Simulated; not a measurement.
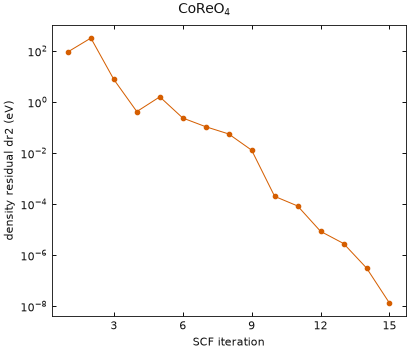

Figure. SCF iterations of a calculation: density residual dr2. CoReO4 (Cmmm, 6 atoms in the cell); DFT PBE+U, scalar-relativistic, plane waves, PAW; cutoff 420 eV, 8×8×12 k-mesh, Gaussian smearing of 0.05 eV, no spin polarisation, U = 4 eV on Co d.

Converged, in 15 iterations. The residual falls unevenly and jumps up by a factor of two or more twice on the way down. From the first spectrum the program read the system as a metal and chose the Kerker preconditioner. The residual starts near 90 and ends near 10⁻⁸ eV.

Cost: the PBE+U single point behind this (6 atoms in its input) took 22 s (wall time) on one thread of Intel Xeon Platinum 8581C (Emerald Rapids), with a peak memory of 0.76 GiB. The host was shared, and the program was a development build.
